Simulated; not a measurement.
# Single-point calculation, with input and output: W₂HO₆ (part 2 of 3)

Continued. System: W₂HO₆ (slab, 9 atoms in the cell). Method: DFT PBE+D3(BJ), scalar-relativistic, plane waves, PAW, PAW set soft_1, spin-polarised; cutoff 420 eV, 7×7×1 k-mesh, Gaussian smearing of 0.05 eV, collinear spins. The structure derives from a Materials Project entry.

Geometry of the input (Å; fractional positions):
```
3.8158  0.0000  0.0000
0.0000  3.8158  0.0000
0.0000  0.0000  23.3475
O  0.0000  0.0000  0.1713
W  0.0000  0.0000  0.2530
O  0.0000  0.5000  0.2530
O  0.5000  0.0000  0.2530
O  0.0000  0.0000  0.3530
W  0.0000  0.0000  0.4265
O  0.0000  0.5000  0.4432
O  0.5000  0.0000  0.4432
H  0.1250  0.7500  0.5374
```

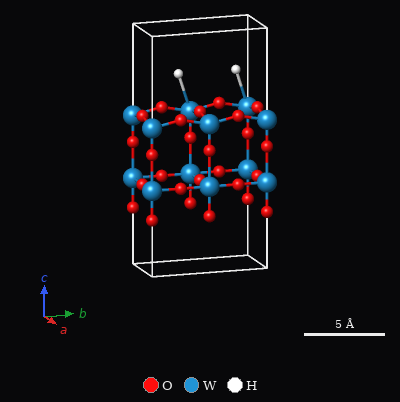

*The structure (ball-and-stick view of the 1 × 2 repeat of the cell, with the vacuum cut short, seen slightly off an axis). An atom can appear more than once, as a periodic image.*

Log, continued
```
SCF iter   1: F=—  HF=-24205.011490 eV  |F-HF|=—  |Δ(HF+E_count)|=         —  Δρ=6.05e-2 (↑6.05e-2 ↓6.01e-2)  dr2=6.57e1  dr2_m=6.16e-3  M=1.000 μB ∫|m|=1.004 μB  β_m=1.00  ethr=3.10e-3  p=0.000 e·Å  D=5.82e-7 V/Å  ΔV_dip=-0.00 eV  dr2_dipole=5.11e0  V_vac-E_F(+/−)=6.87/6.87 eV  ⟨swp⟩=6.0  Hψ=8367  notcnv=0
efield: sawtooth ramp at fractional position 0.8344 (placed from the atoms, in the widest stretch of the axis that holds none; the zero of the levels goes with the place), width 0.0400; the density the first Hamiltonian is built on has a dipole p = 0.000 e·Å; the dipole correction subtracts the counter field D = 5.82e-7 V/Å, which shifts the + side's vacuum level by -0.00 eV against the − side's; the planar-averaged density in the ramp window peaks in size at 1.4e-6 e/Å³
preconditioner: auto → Resta (q_TF=auto, 2.071 Å⁻¹)  ε∞=2.1  [insulator: Δε(μ)=2.042 eV  Ē_g=13.358 eV  σ=0.050 eV  W_gap=1.00  n_scr=50 (ndim 8)  ℏωp=14.1 eV  f_vac=0.590  D(μ)=0.00/eV (n_scr^D=0)  ε∞_Penn≈2.1  vacuum switching on, ρ_ref=1.3e-2 e/Å³]
spin=Collinear: Resta preconditioning applied to the charge; magnetization (m = ρ↑ − ρ↓) channel mixes plain (no charge-response kernel on spin).
SCF iter   2: F=—  HF=-24203.358709 eV  |F-HF|=—  |Δ(HF+E_count)|=    1.65e0  Δρ=8.59e-2 (↑8.49e-2 ↓8.59e-2)  dr2=6.93e2  dr2_m=5.12e-2  M=0.437 μB ∫|m|=0.783 μB  β_m=0.30  ethr=3.10e-3  p=0.728 e·Å  D=3.88e-1 V/Å  ΔV_dip=-9.05 eV  dr2_dipole=2.58e2  V_vac-E_F(+/−)=2.64/11.70 eV  ⟨swp⟩=4.0  Hψ=5739  notcnv=0  defer=218  κ⁻¹=1.0e0(r=1)
preconditioner: auto → LDOS  [metal: Δε(μ)=0.006 eV  Ē_g=10.563 eV  σ=0.050 eV  W_gap=0.07  n_scr=50 (ndim 8)  ℏωp=13.8 eV  f_vac=0.599  D(μ)=4.77/eV (n_scr^D=10)]
spin=Collinear: LDOS preconditioning applied to the charge; magnetization (m = ρ↑ − ρ↓) channel mixes plain (no charge-response kernel on spin).
SCF iter   3: F=—  HF=-24195.274957 eV  |F-HF|=—  |Δ(HF+E_count)|=    8.08e0  Δρ=3.29e-2 (↑3.29e-2 ↓3.24e-2)  dr2=2.42e1  dr2_m=1.63e-2  M=1.000 μB ∫|m|=1.007 μB  β_m=1.00  ethr=3.10e-3  p=0.108 e·Å  D=5.73e-2 V/Å  ΔV_dip=-1.34 eV  dr2_dipole=3.21e0  V_vac-E_F(+/−)=6.80/8.14 eV  ⟨swp⟩=3.0  Hψ=4509  notcnv=0  defer=124  κ⁻¹=2.7e-3(r=2)
SCF iter   4: F=—  HF=-24191.841930 eV  |F-HF|=—  |Δ(HF+E_count)|=    3.43e0  Δρ=1.27e-2 (↑1.26e-2 ↓1.27e-2)  dr2=4.30e0  dr2_m=3.50e-4  M=1.009 μB ∫|m|=1.017 μB  β_m=1.00  ethr=3.10e-3  p=0.157 e·Å  D=8.34e-2 V/Å  ΔV_dip=-1.95 eV  dr2_dipole=1.35e0  V_vac-E_F(+/−)=6.90/8.85 eV  ⟨swp⟩=3.0  Hψ=4473  notcnv=0  defer=129  κ⁻¹=1.1e-3(r=3)
SCF iter   5: F=—  HF=-24191.553329 eV  |F-HF|=—  |Δ(HF+E_count)|=   2.89e-1  Δρ=8.49e-3 (↑8.49e-3 ↓8.43e-3)  dr2=3.28e0  dr2_m=7.21e-5  M=1.000 μB ∫|m|=1.013 μB  β_m=1.00  ethr=3.10e-3  p=0.206 e·Å  D=1.09e-1 V/Å  ΔV_dip=-2.56 eV  dr2_dipole=1.19e0  V_vac-E_F(+/−)=6.41/8.96 eV  ⟨swp⟩=2.2  Hψ=2839  notcnv=0  defer=118  κ⁻¹=6.6e-5(r=4)
SCF iter   6: F=—  HF=-24191.291273 eV  |F-HF|=—  |Δ(HF+E_count)|=   2.62e-1  Δρ=4.66e-3 (↑4.65e-3 ↓4.66e-3)  dr2=1.47e0  dr2_m=3.79e-5  M=1.002 μB ∫|m|=1.015 μB  β_m=0.30  ethr=3.10e-3  p=0.291 e·Å  D=1.55e-1 V/Å  ΔV_dip=-3.62 eV  dr2_dipole=5.29e-1  V_vac-E_F(+/−)=5.53/9.15 eV  ⟨swp⟩=2.5  Hψ=2416  notcnv=0  defer=116  κ⁻¹=5.9e-5(r=5)
SCF iter   7: F=—  HF=-24191.163999 eV  |F-HF|=—  |Δ(HF+E_count)|=   1.27e-1  Δρ=2.84e-3 (↑2.66e-3 ↓2.84e-3)  dr2=1.14e-1  dr2_m=1.45e-4  M=1.010 μB ∫|m|=1.025 μB  β_m=1.00  ethr=2.26e-3  p=0.363 e·Å  D=1.93e-1 V/Å  ΔV_dip=-4.51 eV  dr2_dipole=9.21e-3  V_vac-E_F(+/−)=4.70/9.21 eV  ⟨swp⟩=2.0  Hψ=2645  notcnv=0  defer=117  κ⁻¹=3.9e-6(r=6)
SCF iter   8: F=—  HF=-24191.156191 eV  |F-HF|=—  |Δ(HF+E_count)|=   7.81e-3  Δρ=2.60e-3 (↑2.09e-3 ↓2.60e-3)  dr2=7.95e-2  dr2_m=1.07e-3  M=1.047 μB ∫|m|=1.065 μB  β_m=1.00  ethr=1.75e-4  p=0.372 e·Å  D=1.98e-1 V/Å  ΔV_dip=-4.62 eV  dr2_dipole=9.71e-3  V_vac-E_F(+/−)=4.59/9.21 eV  ⟨swp⟩=2.0  Hψ=2227  notcnv=0  defer=124  κ⁻¹=5.7e-7(r=7)
SCF iter   9: F=—  HF=-24191.140898 eV  |F-HF|=—  |Δ(HF+E_count)|=   1.53e-2  Δρ=2.28e-3 (↑2.28e-3 ↓1.72e-3)  dr2=3.26e-2  dr2_m=1.05e-2  M=1.161 μB ∫|m|=1.190 μB  β_m=1.00  ethr=1.22e-4  p=0.403 e·Å  D=2.15e-1 V/Å  ΔV_dip=-5.01 eV  dr2_dipole=9.80e-3  V_vac-E_F(+/−)=4.22/9.23 eV  ⟨swp⟩=2.6  Hψ=3277  notcnv=0  defer=124  κ⁻¹=9.6e-8(r=8)
SCF iter  10: F=—  HF=-24191.146456 eV  |F-HF|=—  |Δ(HF+E_count)|=   5.56e-3  Δρ=3.28e-3 (↑1.50e-3 ↓3.28e-3)  dr2=6.78e-2  dr2_m=1.61e-2  M=1.271 μB ∫|m|=1.345 μB  β_m=1.00  ethr=5.02e-5  p=0.415 e·Å  D=2.21e-1 V/Å  ΔV_dip=-5.16 eV  dr2_dipole=2.22e-2  V_vac-E_F(+/−)=4.02/9.19 eV  ⟨swp⟩=2.4  Hψ=2949  notcnv=0  defer=117  κ⁻¹=2.5e-7(r=8)
SCF iter  11: F=—  HF=-24191.151583 eV  |F-HF|=—  |Δ(HF+E_count)|=   5.13e-3  Δρ=2.75e-3 (↑8.51e-4 ↓2.75e-3)  dr2=1.67e-1  dr2_m=5.21e-3  M=1.297 μB ∫|m|=1.439 μB  β_m=1.20  ethr=5.02e-5  p=0.412 e·Å  D=2.19e-1 V/Å  ΔV_dip=-5.12 eV  dr2_dipole=5.60e-2  V_vac-E_F(+/−)=4.00/9.12 eV  ⟨swp⟩=2.0  Hψ=3132  notcnv=0  defer=117
Mixer restart at iter 11: flushing history
spin-set hold released at iteration 11 (site moments contracting): the magnetisation degrees of freedom join the quasi-Newton model from the next iteration; the mixer history was flushed
SCF iter  12: F=—  HF=-24191.155461 eV  |F-HF|=—  |Δ(HF+E_count)|=   3.88e-3  Δρ=2.96e-3 (↑1.53e-3 ↓2.96e-3)  dr2=3.45e-1  dr2_m=2.77e-3  M=1.337 μB ∫|m|=1.526 μB  β_m=0.65  ethr=5.02e-5  p=0.410 e·Å  D=2.18e-1 V/Å  ΔV_dip=-5.09 eV  dr2_dipole=1.15e-1  V_vac-E_F(+/−)=3.98/9.07 eV  ⟨swp⟩=1.8  Hψ=2042  notcnv=0  defer=117
density mixer auto → msr1: a metal under ldos (density of states about μ 0.67 of a free-electron gas's, 50 screened modes)
SCF iter  13: F=—  HF=-24191.158482 eV  |F-HF|=—  |Δ(HF+E_count)|=   3.02e-3  Δρ=1.64e-3 (↑9.18e-4 ↓1.64e-3)  dr2=1.04e-1  dr2_m=9.40e-4  M=1.282 μB ∫|m|=1.509 μB  β_m=0.82  ethr=5.02e-5  p=0.402 e·Å  D=2.14e-1 V/Å  ΔV_dip=-5.00 eV  dr2_dipole=3.34e-2  V_vac-E_F(+/−)=4.04/9.04 eV  ⟨swp⟩=1.9  Hψ=2378  notcnv=0  defer=122
SCF iter  14: F=—  HF=-24191.161559 eV  |F-HF|=—  |Δ(HF+E_count)|=   3.08e-3  Δρ=7.07e-4 (↑5.93e-4 ↓7.07e-4)  dr2=6.12e-3  dr2_m=1.53e-4  M=1.212 μB ∫|m|=1.458 μB  β_m=0.66  ethr=5.02e-5  p=0.399 e·Å  D=2.13e-1 V/Å  ΔV_dip=-4.96 eV  dr2_dipole=9.04e-5  V_vac-E_F(+/−)=4.06/9.03 eV  ⟨swp⟩=1.9  Hψ=2906  notcnv=0  defer=122
SCF iter  15: F=—  HF=-24191.161114 eV  |F-HF|=—  |Δ(HF+E_count)|=   4.45e-4  Δρ=5.42e-4 (↑4.75e-4 ↓5.42e-4)  dr2=7.68e-3  dr2_m=1.19e-4  M=1.213 μB ∫|m|=1.455 μB  β_m=0.50  ethr=9.41e-6  p=0.398 e·Å  D=2.12e-1 V/Å  ΔV_dip=-4.95 eV  dr2_dipole=1.49e-3  V_vac-E_F(+/−)=4.08/9.03 eV  ⟨swp⟩=2.0  Hψ=3437  notcnv=0  defer=122
SCF iter  16: F=—  HF=-24191.160767 eV  |F-HF|=—  |Δ(HF+E_count)|=   3.47e-4  Δρ=1.75e-4 (↑1.44e-4 ↓1.75e-4)  dr2=3.78e-4  dr2_m=2.02e-5  M=1.218 μB ∫|m|=1.463 μB  β_m=0.53  ethr=9.41e-6  p=0.400 e·Å  D=2.13e-1 V/Å  ΔV_dip=-4.97 eV  dr2_dipole=3.17e-5  V_vac-E_F(+/−)=4.07/9.04 eV  ⟨swp⟩=1.9  Hψ=2335  notcnv=0  defer=123
SCF iter  17: F=—  HF=-24191.160879 eV  |F-HF|=—  |Δ(HF+E_count)|=   1.11e-4  Δρ=2.21e-4 (↑1.22e-4 ↓2.21e-4)  dr2=7.35e-4  dr2_m=1.81e-5  M=1.219 μB ∫|m|=1.472 μB  β_m=0.53  ethr=5.81e-7  p=0.400 e·Å  D=2.13e-1 V/Å  ΔV_dip=-4.97 eV  dr2_dipole=5.25e-5  V_vac-E_F(+/−)=4.06/9.03 eV  ⟨swp⟩=2.0  Hψ=2879  notcnv=0  defer=123
SCF iter  18: F=—  HF=-24191.160869 eV  |F-HF|=—  |Δ(HF+E_count)|=   9.19e-6  Δρ=1.94e-4 (↑9.94e-5 ↓1.94e-4)  dr2=5.06e-4  dr2_m=2.61e-5  M=1.218 μB ∫|m|=1.483 μB  β_m=0.77  ethr=5.81e-7  p=0.400 e·Å  D=2.13e-1 V/Å  ΔV_dip=-4.97 eV  dr2_dipole=1.20e-4  V_vac-E_F(+/−)=4.06/9.03 eV  ⟨swp⟩=2.0  Hψ=2548  notcnv=0  defer=123
SCF iter  19: F=—  HF=-24191.160906 eV  |F-HF|=—  |Δ(HF+E_count)|=   3.64e-5  Δρ=2.42e-4 (↑8.76e-5 ↓2.42e-4)  dr2=3.90e-4  dr2_m=6.34e-5  M=1.211 μB ∫|m|=1.484 μB  β_m=0.62  ethr=5.81e-7  p=0.398 e·Å  D=2.12e-1 V/Å  ΔV_dip=-4.95 eV  dr2_dipole=1.06e-4  V_vac-E_F(+/−)=4.07/9.03 eV  ⟨swp⟩=2.1  Hψ=2851  notcnv=0  defer=123
SCF iter  20: F=—  HF=-24191.161000 eV  |F-HF|=—  |Δ(HF+E_count)|=   9.38e-5  Δρ=3.30e-4 (↑9.51e-5 ↓3.30e-4)  dr2=5.10e-4  dr2_m=8.71e-5  M=1.211 μB ∫|m|=1.482 μB  β_m=0.61  ethr=5.81e-7  p=0.400 e·Å  D=2.13e-1 V/Å  ΔV_dip=-4.97 eV  dr2_dipole=4.32e-5  V_vac-E_F(+/−)=4.06/9.03 eV  ⟨swp⟩=2.0  Hψ=3017  notcnv=0  defer=123
SCF iter  21: F=-24191.159206 eV  HF=-24191.160820 eV  |F-HF|=1.61e-3  |Δ(HF+E_count)|=   1.80e-4  Δρ=3.84e-4 (↑1.54e-4 ↓3.84e-4)  dr2=1.55e-3  dr2_m=1.03e-4  M=1.211 μB ∫|m|=1.479 μB  β_m=0.49  ethr=5.81e-7  p=0.398 e·Å  D=2.12e-1 V/Å  ΔV_dip=-4.95 eV  dr2_dipole=2.78e-4  V_vac-E_F(+/−)=4.07/9.03 eV  ⟨swp⟩=2.0  Hψ=3022  notcnv=0  defer=125  recentre
SCF iter  22: F=-24191.160568 eV  HF=-24191.160794 eV  |F-HF|=2.25e-4  |Δ(HF+E_count)|=   2.62e-5  Δρ=3.33e-4 (↑8.32e-5 ↓3.33e-4)  dr2=3.48e-4  dr2_m=9.89e-5  M=1.215 μB ∫|m|=1.476 μB  β_m=0.36  ethr=5.81e-7  p=0.400 e·Å  D=2.13e-1 V/Å  ΔV_dip=-4.96 eV  dr2_dipole=3.18e-5  V_vac-E_F(+/−)=4.06/9.03 eV  ⟨swp⟩=2.1  Hψ=2404  notcnv=0  defer=125
SCF iter  23: F=-24191.160950 eV  HF=-24191.160951 eV  |F-HF|=1.14e-6  |Δ(HF+E_count)|=   1.57e-4  Δρ=2.69e-4 (↑8.36e-5 ↓2.69e-4)  dr2=1.07e-4  dr2_m=8.59e-5  M=1.220 μB ∫|m|=1.475 μB  β_m=0.33  ethr=5.36e-7  p=0.400 e·Å  D=2.13e-1 V/Å  ΔV_dip=-4.97 eV  dr2_dipole=7.54e-6  V_vac-E_F(+/−)=4.06/9.03 eV  ⟨swp⟩=2.5  Hψ=3043  notcnv=0  defer=125
SCF iter  24: F=-24191.161214 eV  HF=-24191.161156 eV  |F-HF|=5.73e-5  |Δ(HF+E_count)|=   2.05e-4  Δρ=1.98e-4 (↑8.04e-5 ↓1.98e-4)  dr2=1.87e-5  dr2_m=5.72e-5  M=1.219 μB ∫|m|=1.475 μB  β_m=0.79  ethr=1.65e-7  p=0.399 e·Å  D=2.12e-1 V/Å  ΔV_dip=-4.96 eV  dr2_dipole=2.20e-8  V_vac-E_F(+/−)=4.06/9.02 eV  ⟨swp⟩=2.7  Hψ=3459  notcnv=0  defer=125
SCF iter  25: F=-24191.161242 eV  HF=-24191.161357 eV  |F-HF|=1.15e-4  |Δ(HF+E_count)|=   2.00e-4  Δρ=1.76e-4 (↑5.34e-5 ↓1.76e-4)  dr2=1.36e-4  dr2_m=3.30e-5  M=1.218 μB ∫|m|=1.479 μB  β_m=0.09  ethr=2.87e-8  p=0.399 e·Å  D=2.12e-1 V/Å  ΔV_dip=-4.96 eV  dr2_dipole=2.62e-5  V_vac-E_F(+/−)=4.06/9.02 eV  ⟨swp⟩=3.2  Hψ=4180  notcnv=0  defer=125  recentre
SCF iter  26: F=-24191.161295 eV  HF=-24191.161302 eV  |F-HF|=6.54e-6  |Δ(HF+E_count)|=   5.50e-5  Δρ=2.08e-4 (↑6.59e-5 ↓2.08e-4)  dr2=6.22e-5  dr2_m=5.27e-5  M=1.213 μB ∫|m|=1.483 μB  β_m=0.51  ethr=2.87e-8  p=0.398 e·Å  D=2.12e-1 V/Å  ΔV_dip=-4.95 eV  dr2_dipole=8.80e-6  V_vac-E_F(+/−)=4.07/9.02 eV  ⟨swp⟩=2.7  Hψ=3761  notcnv=0  defer=126
SCF iter  27: F=-24191.155873 eV  HF=-24191.161262 eV  |F-HF|=5.39e-3  |Δ(HF+E_count)|=   3.97e-5  Δρ=9.53e-4 (↑9.74e-5 ↓9.53e-4)  dr2=5.04e-3  dr2_m=6.03e-4  M=1.221 μB ∫|m|=1.498 μB  β_m=0.62  ethr=2.87e-8  p=0.398 e·Å  D=2.12e-1 V/Å  ΔV_dip=-4.95 eV  dr2_dipole=1.27e-3  V_vac-E_F(+/−)=4.06/9.00 eV  ⟨swp⟩=4.2  Hψ=5132  notcnv=0  defer=126  recentre
SCF iter  28: F=-24191.161320 eV  HF=-24191.161395 eV  |F-HF|=7.50e-5  |Δ(HF+E_count)|=   1.33e-4  Δρ=1.33e-4 (↑6.11e-5 ↓1.33e-4)  dr2=9.88e-5  dr2_m=1.54e-5  M=1.211 μB ∫|m|=1.495 μB  β_m=0.63  ethr=2.87e-8  p=0.398 e·Å  D=2.12e-1 V/Å  ΔV_dip=-4.94 eV  dr2_dipole=1.85e-5  V_vac-E_F(+/−)=4.07/9.01 eV  ⟨swp⟩=3.5  Hψ=4708  notcnv=0  defer=126
SCF iter  29: F=-24191.161382 eV  HF=-24191.161416 eV  |F-HF|=3.34e-5  |Δ(HF+E_count)|=   2.10e-5  Δρ=6.05e-5 (↑6.05e-5 ↓5.82e-5)  dr2=4.22e-5  dr2_m=4.27e-6  M=1.212 μB ∫|m|=1.492 μB  β_m=0.57  ethr=2.87e-8  p=0.398 e·Å  D=2.12e-1 V/Å  ΔV_dip=-4.94 eV  dr2_dipole=7.73e-6  V_vac-E_F(+/−)=4.07/9.01 eV  ⟨swp⟩=2.4  Hψ=3285  notcnv=0  defer=126
SCF iter  30: F=-24191.161413 eV  HF=-24191.161423 eV  |F-HF|=1.01e-5  |Δ(HF+E_count)|=   7.57e-6  Δρ=4.23e-5 (↑2.51e-5 ↓4.23e-5)  dr2=1.29e-5  dr2_m=2.93e-6  M=1.212 μB ∫|m|=1.488 μB  β_m=0.79  ethr=2.87e-8  p=0.398 e·Å  D=2.12e-1 V/Å  ΔV_dip=-4.94 eV  dr2_dipole=3.97e-6  V_vac-E_F(+/−)=4.07/9.01 eV  ⟨swp⟩=2.0  Hψ=3004  notcnv=0  defer=126
SCF iter  31: F=-24191.161406 eV  HF=-24191.161426 eV  |F-HF|=1.99e-5  |Δ(HF+E_count)|=   2.27e-6  Δρ=5.25e-5 (↑1.31e-5 ↓5.25e-5)  dr2=2.02e-5  dr2_m=2.27e-6  M=1.213 μB ∫|m|=1.485 μB  β_m=0.89  ethr=1.98e-8  p=0.398 e·Å  D=2.12e-1 V/Å  ΔV_dip=-4.95 eV  dr2_dipole=5.37e-6  V_vac-E_F(+/−)=4.07/9.01 eV  ⟨swp⟩=2.0  Hψ=2951  notcnv=0  defer=126
SCF iter  32: F=-24191.161426 eV  HF=-24191.161429 eV  |F-HF|=2.69e-6  |Δ(HF+E_count)|=   2.96e-6  Δρ=1.25e-5 (↑1.25e-5 ↓1.25e-5)  dr2=4.27e-6  dr2_m=9.12e-9  M=1.214 μB ∫|m|=1.485 μB  β_m=0.65  ethr=1.98e-8  p=0.398 e·Å  D=2.12e-1 V/Å  ΔV_dip=-4.95 eV  dr2_dipole=2.52e-9  V_vac-E_F(+/−)=4.07/9.01 eV  ⟨swp⟩=2.0  Hψ=2916  notcnv=0  defer=126
SCF iter  33: F=-24191.161428 eV  HF=-24191.161428 eV  |F-HF|=7.95e-7  |Δ(HF+E_count)|=   1.39e-8  Δρ=1.10e-5 (↑5.32e-6 ↓1.10e-5)  dr2=1.72e-6  dr2_m=5.24e-8  M=1.214 μB ∫|m|=1.485 μB  β_m=0.73  ethr=6.58e-9  p=0.398 e·Å  D=2.12e-1 V/Å  ΔV_dip=-4.95 eV  dr2_dipole=2.19e-7  V_vac-E_F(+/−)=4.07/9.01 eV  ⟨swp⟩=2.0  Hψ=2568  notcnv=0  defer=126
SCF iter  34: F=-24191.161427 eV  HF=-24191.161429 eV  |F-HF|=1.52e-6  |Δ(HF+E_count)|=   2.80e-7  Δρ=1.71e-5 (↑4.22e-6 ↓1.71e-5)  dr2=1.95e-6  dr2_m=2.03e-7  M=1.214 μB ∫|m|=1.485 μB  β_m=0.58  ethr=2.64e-9  p=0.398 e·Å  D=2.12e-1 V/Å  ΔV_dip=-4.95 eV  dr2_dipole=3.59e-7  V_vac-E_F(+/−)=4.07/9.01 eV  ⟨swp⟩=2.0  Hψ=2833  notcnv=0  defer=126
SCF iter  35: F=-24191.161429 eV  HF=-24191.161429 eV  |F-HF|=9.11e-8  |Δ(HF+E_count)|=   4.15e-7  Δρ=1.01e-5 (↑1.07e-6 ↓1.01e-5)  dr2=2.92e-7  dr2_m=8.37e-8  M=1.214 μB ∫|m|=1.485 μB  β_m=0.48  ethr=2.64e-9  p=0.398 e·Å  D=2.12e-1 V/Å  ΔV_dip=-4.95 eV  dr2_dipole=5.47e-8  V_vac-E_F(+/−)=4.07/9.01 eV  ⟨swp⟩=2.5  Hψ=3031  notcnv=0  defer=126
SCF iter  36: F=-24191.161429 eV  HF=-24191.161429 eV  |F-HF|=7.51e-8  |Δ(HF+E_count)|=   1.20e-7  Δρ=2.06e-6 (↑5.46e-7 ↓2.06e-6)  dr2=2.09e-8  dr2_m=2.99e-9  M=1.214 μB ∫|m|=1.485 μB  β_m=0.63  ethr=1.54e-10  p=0.398 e·Å  D=2.12e-1 V/Å  ΔV_dip=-4.95 eV  dr2_dipole=3.51e-9  V_vac-E_F(+/−)=4.07/9.01 eV  ⟨swp⟩=19.4  Hψ=16331  notcnv=0
SCF iter  37: F=-24191.161429 eV  HF=-24191.161429 eV  |F-HF|=2.03e-8  |Δ(HF+E_count)|=   7.11e-8  Δρ=5.29e-7 (↑4.30e-7 ↓5.29e-7)  dr2=2.87e-9  dr2_m=1.53e-10  M=1.214 μB ∫|m|=1.485 μB  ethr=3.21e-11  p=0.398 e·Å  D=2.12e-1 V/Å  ΔV_dip=-4.95 eV  dr2_dipole=1.06e-10  V_vac-E_F(+/−)=4.07/9.01 eV  ⟨swp⟩=10.6  Hψ=12161  notcnv=0
SCF 1 converged in 37 iterations: F = -24191.161429 eV  dr2 = 2.87e-9
  greatest PAW one-centre occupation: 1.000 electrons in one spin orbital (limit 2), on the W atom at site 1 (counted from 0), in its partial waves of l = 0
```

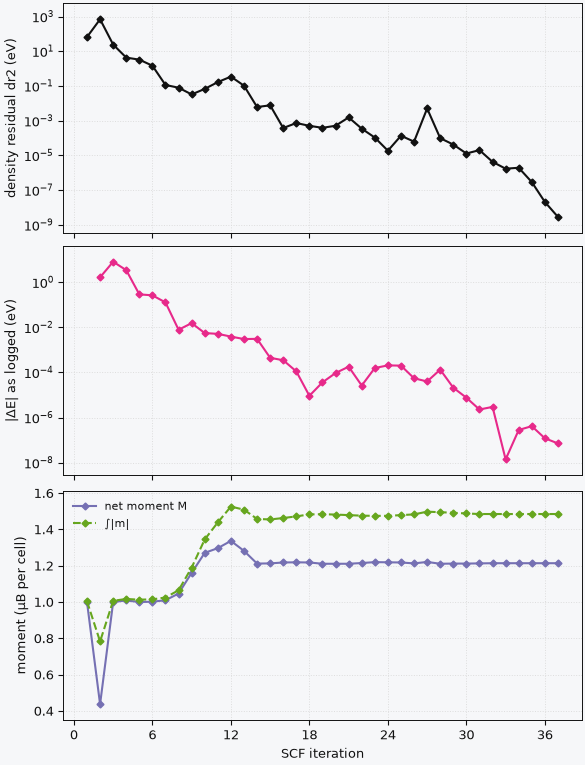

*Convergence of the self-consistent field: density residual dr2, size of the energy change and magnetic moment against the SCF iteration.*

The residual falls unevenly and jumps up by a factor of two or more 7 times on the way down. The net moment goes from 1.0 to 1.2 μB per cell, with excursions between 0.4 and 1.3 on the way.

The PBE+D3(BJ) single point behind this (9 atoms in its input) needed 3.9 min of wall time on one thread of Arm Neoverse V1, with a peak memory of 0.79 GiB. Launch command: `dft run input.yaml --threads 1 --pin off --max-ram 3072MiB --backend cpu --events-out ev --progress --plain --runs-dir out`. The host was shared, and the program was a development build.
